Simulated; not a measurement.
Cell and atoms:

```
Gd Te
1.0
     6.22586    0.00000    0.00000
     0.00000    6.22586    0.00000
     0.00000    0.00000    6.22586
Gd Te
4 4
Direct
  0.00000 0.00000 0.00000
  0.00000 0.50000 0.50000
  0.50000 0.00000 0.50000
  0.50000 0.50000 0.00000
  0.50000 0.00000 0.00000
  0.50000 0.50000 0.50000
  0.00000 0.00000 0.50000
  0.00000 0.50000 0.00000
```

### What crystal do these data define?

The stoichiometry is GdTe. Space group Fm-3m (No. 225), lattice face-centred cubic. The arrangement is known as rock salt (NaCl type). The cell comprises 4 formula units: 4 Gd, 4 Te. The polyhedra are GdTe6 octahedra; they share corners and edges. Each Gd has six Te in an octahedral arrangement at 3.11 Å. Each Te atom is coordinated by six Gd in an octahedral arrangement at 3.11 Å. The bonds build a three-dimensional framework.

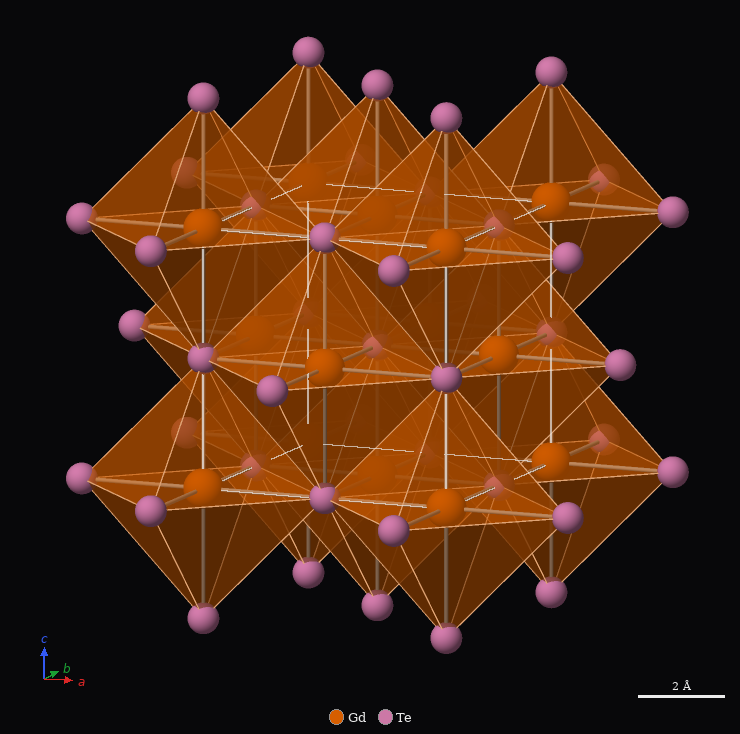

A polyhedral rendering, viewed slightly off an axis. The conventional unit cell is outlined; an atom on or near a face, edge or corner is repeated at each equivalent position. Some atoms of the next cells are drawn as well.

It goes back to a structure listed in the Materials Project. Earlier steps of the study may have refined or changed the cell and positions. An electronic-structure calculation with the program was run on it.

Cost: the run behind this (2 atoms in its input) took 40 s on one thread of Arm Neoverse V2, with a peak memory of 0.42 GiB. Command: `dft run input.yaml --threads 1 --pin off --max-ram 3072MiB --backend cpu --events-out ev --progress --plain --runs-dir out`. The host was shared, and the program was a development build.
